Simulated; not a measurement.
**Run report: Ga8Sb8H2CCl2, single-point calculation (part 1 of 2)**

- system: Ga8Sb8H2CCl2 (slab, 21 atoms in the cell)
- method: DFT PBE+D3(BJ), scalar-relativistic, plane waves, PAW, no spin polarisation

The structure derives from an entry of the Crystallography Open Database. It belongs to a series of runs on one base structure; here: the whole at its places in the relaxed adsorbed structure. Figures and captions count atoms from 1; the log counts them from 0 in places.

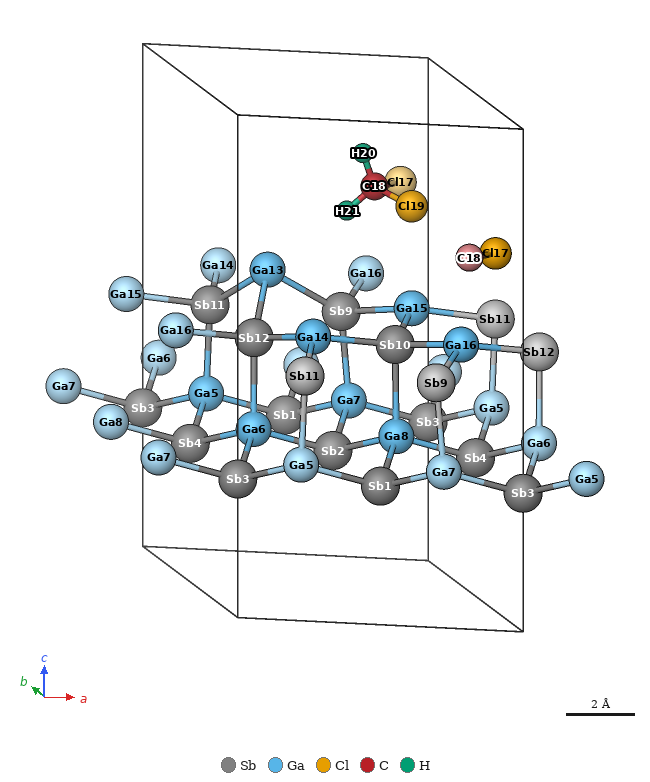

Fig. 1: The input geometry (ball-and-stick view of the cell of the calculation, with the vacuum cut short, seen slightly off an axis; neighbours outside the cell are drawn fainter; atoms are numbered from 1 in the order of the input). An atom can appear more than once, as a periodic image.

**Results in brief**

- outcome: converged
- electrons treated: 244
- free energy: −84584.5715 eV
- work function, top face: 3.45 eV
- work function, bottom face: 5.16 eV
- Fermi energy: −0.584 eV
- gap on the k-point mesh: none (metallic)
- work function (upper face): 3.45 eV
- largest force (length of the vector): 0.175 eV/Å
- hardware: 4 threads of Intel Xeon (Sapphire Rapids), 32 GiB of memory available, shared host
- wall time: 34 s (CPU time 2.2 min)
- peak memory: 4.4 GiB

**Input file**
```yaml
crystal:
  lattice:
    - [8.6680824697, 0.0, 0.0]
    - [-4.3340412349, 7.5067796209, 0.0]
    - [0.0, 0.0, 25.3268123123]
  atoms:
    - { symbol: Sb, position: [0.5, 0.0, 0.3158707816] }
    - { symbol: Sb, position: [0.5, 0.5, 0.3158707816] }
    - { symbol: Sb, position: [0.0, 0.0, 0.3158707816] }
    - { symbol: Sb, position: [0.0, 0.5, 0.3158707816] }
    - { symbol: Ga, position: [0.1666666667, 0.8333333333, 0.3508014492] }
    - { symbol: Ga, position: [0.1666666667, 0.3333333333, 0.3508014492] }
    - { symbol: Ga, position: [0.6666666667, 0.8333333333, 0.3508014492] }
    - { symbol: Ga, position: [0.6666666667, 0.3333333333, 0.3508014492] }
    - { symbol: Sb, position: [0.634612954, 0.8170593845, 0.4602104674] }
    - { symbol: Sb, position: [0.6610473484, 0.3289587703, 0.4628224145] }
    - { symbol: Sb, position: [0.1753474618, 0.8190449512, 0.4602629327] }
    - { symbol: Sb, position: [0.1758597392, 0.3560968164, 0.4603754533] }
    - { symbol: Ga, position: [0.325263391, 0.6630618074, 0.5192440846] }
    - { symbol: Ga, position: [0.3169803662, 0.1577423523, 0.4814003073] }
    - { symbol: Ga, position: [0.8341887227, 0.67494044, 0.4799896736] }
    - { symbol: Ga, position: [0.8351594046, 0.1574986366, 0.4806448519] }
    - { symbol: Cl, position: [0.9306465231, 1.0815823755, 0.6001876612] }
    - { symbol: C, position: [0.7639905087, 0.856037377, 0.6116946182] }
    - { symbol: Cl, position: [0.8441761477, 0.7043748651, 0.6020200773] }
    - { symbol: H, position: [0.7199431196, 0.8436550258, 0.6525983592] }
    - { symbol: H, position: [0.6554898131, 0.820922712, 0.5833458009] }
basis:
  ecutwfc: 420
kpoints:
  mp_grid: { grid: [3, 3, 1] }
hamiltonian:
  xc: pbe
  dispersion: d3bj
scf:
  occupations: { method: gaussian, width: 0.1 }
output:
  forces: true
  eigenvalues: true
  write_density: true
  volumetric_format: npy
efield:
  axis: 3
  dipole_correction: true
  ramp_width: 0.04
```

Run as:
```bash
dft run input.yaml --threads 4 --pin off --max-ram 10240MiB --backend cpu --events-out ev --progress --plain --runs-dir out
```

**The program's output**
```
Engine: dft, x86_64-unknown-linux-gnu
Pseudopotentials: kind: paw
Pseudopotential: Sb, paw, valence charge 15, recommended cutoff 420 eV (normal), Sb.paw
Pseudopotential: Ga, paw, valence charge 13, recommended cutoff 420 eV (normal), Ga.paw
Pseudopotential: Cl, paw, valence charge 7, recommended cutoff 420 eV (normal), Cl.paw
Pseudopotential: C, paw, valence charge 4, recommended cutoff 420 eV (normal), C.paw
Pseudopotential: H, paw, valence charge 1, recommended cutoff 420 eV (normal), H.paw
Functional definition: PBE
  parameter kappa = 0.804
  parameter beta = 0.06672455060314922
  exchange = pbe_x(kappa = kappa, mu = beta*pi^2/3)
  correlation = pbe_c(beta = beta)
Crystal: 21 atoms, lattice volume = 1648.000 Å³
Basis set: ecut = 420 eV, 32239 PW (Γ), exchange–correlation on 120×120×360 points (8 copies of the dense FFT grid, shifted against one another)
Bands: 147, of which v1, the nominal top of the filled ones, is band 122 counted from 1 (121 counted from 0)
Symmetry: 1 space group operations
Space group: P1 (ITA 1), of the structure as read, at distance tolerance 1.2e-4 Å
k-points: 5 of 9 (time reversal used)
Non-local potential: Sb, projectors of the file, l = 0: 2, l = 1: 2, l = 2: 2, l = 3: 2
Non-local potential: Ga, projectors of the file, l = 0: 2, l = 1: 2, l = 2: 3, l = 3: 1
Non-local potential: Cl, projectors of the file, l = 0: 2, l = 1: 2, l = 2: 2
Non-local potential: C, projectors of the file, l = 0: 2, l = 1: 2, l = 2: 1
Non-local potential: H, projectors of the file, l = 0: 2, l = 1: 1
PAW form: soft (Blöchl's): semilocal exchange-correlation on the pseudo side does not see the compensation charge
PAW one-centre angular grid: Sb, 590 points (default); XC on 64 Gauss nodes
PAW one-centre angular grid: Ga, 590 points (default); XC on 64 Gauss nodes
PAW one-centre angular grid: Cl, 110 points (default); XC on 64 Gauss nodes
PAW one-centre angular grid: C, 110 points (default); XC on 64 Gauss nodes
PAW one-centre angular grid: H, 110 points (default); XC on 64 Gauss nodes
Initial density: superposition of atomic densities (neutral atoms: chi_scale 0, normalization atom), corrected by the library's trained network
Initial wavefunctions: pseudopotential atomic-orbital guess
Functional: x = pbe(κ = 0.804, μ = 0.2195149727645171), c = pbe(β = 0.06672455060314922)
SCF iter   1: F=—  HF=-84584.729058 eV  |F-HF|=—  |Δ(HF+E_count)|=         —  Δρ=2.25e-3  dr2=1.16e0  ethr=1.77e-3  p=0.178 e·Å  D=1.96e-2 V/Å  ΔV_dip=-0.50 eV  dr2_dipole=5.01e-1  V_vac-E_F(+/−)=4.57/5.06 eV  ⟨swp⟩=6.0  Hψ=3038  notcnv=0  defer=23
efield: sawtooth ramp at fractional position 0.9642 (placed from the atoms, in the widest stretch of the axis that holds none; the zero of the levels goes with the place), width 0.0400; the density the first Hamiltonian is built on has a dipole p = 0.178 e·Å; the dipole correction subtracts the counter field D = 1.96e-2 V/Å, which shifts the + side's vacuum level by -0.50 eV against the − side's; the planar-averaged density in the ramp window peaks in size at 2.3e-5 e/Å³
preconditioner: auto → LDOS  [insulator: Δε(μ)=0.369 eV  Ē_g=12.967 eV  σ=0.100 eV  W_gap=0.62  n_scr=224 (ndim 8)  ℏωp=11.7 eV  f_vac=0.633  D(μ)=8.14/eV (n_scr^D=24)  ε∞_Penn≈1.8  β→1.0]
SCF iter   2: F=—  HF=-84584.604470 eV  |F-HF|=—  |Δ(HF+E_count)|=   1.25e-1  Δρ=1.88e-3  dr2=1.44e-1  ethr=4.75e-4  p=0.657 e·Å  D=7.22e-2 V/Å  ΔV_dip=-1.83 eV  dr2_dipole=1.23e-4  V_vac-E_F(+/−)=3.31/5.13 eV  ⟨swp⟩=3.0  Hψ=1104  notcnv=0  defer=87
SCF iter   3: F=—  HF=-84584.604243 eV  |F-HF|=—  |Δ(HF+E_count)|=   2.27e-4  Δρ=1.95e-3  dr2=1.40e-1  ethr=5.89e-5  p=0.559 e·Å  D=6.13e-2 V/Å  ΔV_dip=-1.55 eV  dr2_dipole=1.61e-2  V_vac-E_F(+/−)=3.58/5.13 eV  ⟨swp⟩=3.0  Hψ=1446  notcnv=0  defer=90
SCF iter   4: F=—  HF=-84584.575595 eV  |F-HF|=—  |Δ(HF+E_count)|=   2.86e-2  Δρ=6.42e-4  dr2=3.00e-2  ethr=5.72e-5  p=0.610 e·Å  D=6.69e-2 V/Å  ΔV_dip=-1.70 eV  dr2_dipole=4.14e-3  V_vac-E_F(+/−)=3.45/5.14 eV  ⟨swp⟩=3.0  Hψ=1085  notcnv=0  defer=90
SCF iter   5: F=—  HF=-84584.572665 eV  |F-HF|=—  |Δ(HF+E_count)|=   2.93e-3  Δρ=3.81e-4  dr2=9.90e-3  ethr=1.23e-5  p=0.624 e·Å  D=6.85e-2 V/Å  ΔV_dip=-1.74 eV  dr2_dipole=8.30e-4  V_vac-E_F(+/−)=3.42/5.15 eV  ⟨swp⟩=2.0  Hψ=995  notcnv=0  defer=87
SCF iter   6: F=—  HF=-84584.571558 eV  |F-HF|=—  |Δ(HF+E_count)|=   1.11e-3  Δρ=2.12e-4  dr2=2.27e-3  ethr=4.06e-6  p=0.620 e·Å  D=6.80e-2 V/Å  ΔV_dip=-1.72 eV  dr2_dipole=1.01e-4  V_vac-E_F(+/−)=3.44/5.16 eV  ⟨swp⟩=2.0  Hψ=842  notcnv=0  defer=87
SCF iter   7: F=—  HF=-84584.571343 eV  |F-HF|=—  |Δ(HF+E_count)|=   2.15e-4  Δρ=9.23e-5  dr2=3.44e-4  ethr=9.32e-7  p=0.618 e·Å  D=6.79e-2 V/Å  ΔV_dip=-1.72 eV  dr2_dipole=4.08e-7  V_vac-E_F(+/−)=3.45/5.16 eV  ⟨swp⟩=2.0  Hψ=973  notcnv=0  defer=87
SCF iter   8: F=—  HF=-84584.571365 eV  |F-HF|=—  |Δ(HF+E_count)|=   2.21e-5  Δρ=4.75e-5  dr2=5.77e-5  ethr=1.41e-7  p=0.616 e·Å  D=6.76e-2 V/Å  ΔV_dip=-1.71 eV  dr2_dipole=5.56e-7  V_vac-E_F(+/−)=3.45/5.16 eV  ⟨swp⟩=2.0  Hψ=1049  notcnv=0  defer=87
SCF iter   9: F=—  HF=-84584.571533 eV  |F-HF|=—  |Δ(HF+E_count)|=   1.68e-4  Δρ=2.07e-5  dr2=1.73e-5  ethr=2.36e-8  p=0.616 e·Å  D=6.76e-2 V/Å  ΔV_dip=-1.71 eV  dr2_dipole=1.79e-8  V_vac-E_F(+/−)=3.45/5.16 eV  ⟨swp⟩=2.0  Hψ=1049  notcnv=0  defer=87
SCF iter  10: F=—  HF=-84584.571533 eV  |F-HF|=—  |Δ(HF+E_count)|=   3.16e-7  Δρ=8.40e-6  dr2=3.24e-6  ethr=7.10e-9  p=0.616 e·Å  D=6.76e-2 V/Å  ΔV_dip=-1.71 eV  dr2_dipole=4.76e-7  V_vac-E_F(+/−)=3.45/5.16 eV  ⟨swp⟩=2.0  Hψ=1051  notcnv=0  defer=87
SCF iter  11: F=—  HF=-84584.571533 eV  |F-HF|=—  |Δ(HF+E_count)|=   4.23e-7  Δρ=3.52e-6  dr2=5.37e-7  ethr=1.33e-9  p=0.616 e·Å  D=6.76e-2 V/Å  ΔV_dip=-1.71 eV  dr2_dipole=1.67e-8  V_vac-E_F(+/−)=3.45/5.16 eV  ⟨swp⟩=2.0  Hψ=1063  notcnv=0  defer=87
SCF iter  12: F=-84584.571534 eV  HF=-84584.571534 eV  |F-HF|=4.89e-8  |Δ(HF+E_count)|=   3.96e-7  Δρ=1.65e-6  dr2=9.96e-8  ethr=4.10e-11  p=0.616 e·Å  D=6.76e-2 V/Å  ΔV_dip=-1.71 eV  dr2_dipole=1.61e-9  V_vac-E_F(+/−)=3.45/5.16 eV  ⟨swp⟩=14.0  Hψ=4653  notcnv=0
SCF 1 converged in 12 iterations: F = -84584.571534 eV  dr2 = 9.96e-8
  greatest PAW one-centre occupation: 0.996 electrons in one spin orbital (limit 2), on the Sb atom at site 8 (counted from 0), in its partial waves of l = 2
```

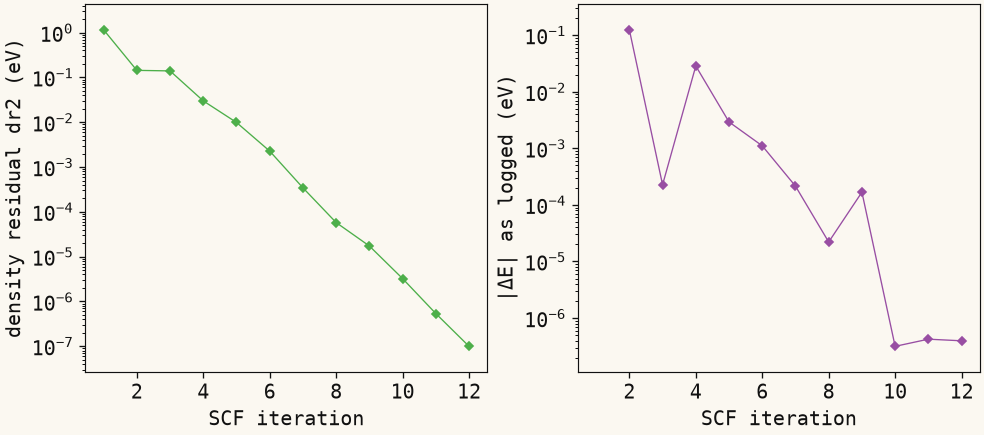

Fig. 2: Convergence of the self-consistent field: density residual dr2 and size of the energy change against the SCF iteration. The residual falls at every step.

```
SCF converged after 12 iterations
Free energy (F): -84584.571534 eV
Harris-Foulkes:  -84584.571534 eV  (|F-HF|=4.89e-8)
Internal energy: -84584.532790 eV  (E = F + TS)
E sigma→0 (E₀):  -84584.552162 eV
Entropy (-TS):   -0.038744 eV (-1.845 meV/atom)
Fermi energy:    -0.584256 eV
Dipole field:    D = 0.067582 V/Å  (p = 0.615498 e·Å, saw-weighted, corrected)
Work function:   Φ+ = 3.4525 eV   Φ− = 5.1642 eV
Levels:          The Fermi level and band energies are counted from a zero that moves with the ramp; work functions are not
--- Per-component energies (eV) ---
  E_band       = -4061.911977
  E_kinetic    = 3008.773887
  E_local      = -199494.861262  (includes V_loc(G=0)·N_el)
  E_nonlocal   = 6373.117739
  E_hartree    = 97400.349007
  E_xc         = -1931.987465
  E_vxc        = -1547.611011  (∫ρ·V_xc dr)
  E_paw        = -53920.905642  (= ΣΔE_a)
  E_vpaw       = -7228.923505  (= ΣTr[D̂ρ^β])
  E_aug_tail   = -0.003491  (compensation charges beyond the density's cutoff)
  E_efield     = 0.020798  (sawtooth field / dipole correction)
  E_vefield    = 26.930440  (∫n·V_field dr)
  E_ewald      = 63984.978851
  E_disp       = -4.015212  (pairwise vdW)
  E_smearing   = -0.038744  (= −TS)
  E_closure    = 0.000000  (closes the sum)
  Σ components = -84584.571534   (vs F -84584.571534, Δ=0.00e0)
--- Forces (eV/Å), atoms counted from 1 ---
  atom   1  Sb    -0.00486127     0.03667912    -0.08786871
  atom   2  Sb     0.03595558    -0.02746902    -0.06489315
  atom   3  Sb    -0.00885443    -0.00593048     0.04918725
  atom   4  Sb    -0.03704468    -0.02308584    -0.06132509
  atom   5  Ga     0.06719461    -0.00837167    -0.00273073
  atom   6  Ga     0.01131597     0.05648267     0.00269851
  atom   7  Ga    -0.05226242    -0.01240232    -0.01333545
  atom   8  Ga    -0.00608748    -0.02338222     0.17351766
  atom   9  Sb    -0.00634316    -0.00623968     0.00020111
  atom  10  Sb     0.01774861     0.00669748     0.00156426
  atom  11  Sb     0.01834811    -0.01917394     0.01170149
  atom  12  Sb    -0.00250146     0.01800351     0.00974038
  atom  13  Ga     0.02239857    -0.00791252    -0.02257253
  atom  14  Ga    -0.01854855     0.02829149     0.01202444
  atom  15  Ga    -0.03715844     0.00227907     0.00706709
  atom  16  Ga     0.00704461    -0.01183074    -0.03060507
  atom  17  Cl    -0.00517431    -0.02739873     0.01501032
  atom  18  C      0.02103329    -0.00064675    -0.03641030
  atom  19  Cl    -0.01865372     0.02202928     0.00359187
  atom  20  H     -0.00903362    -0.00266618     0.02712539
  atom  21  H      0.00543809     0.00604079     0.00625746
  max |Σ_I F_I| component: 5.38e-5 eV/Å
--- Band table (eV; the first three rows and the last of 5) ---
```
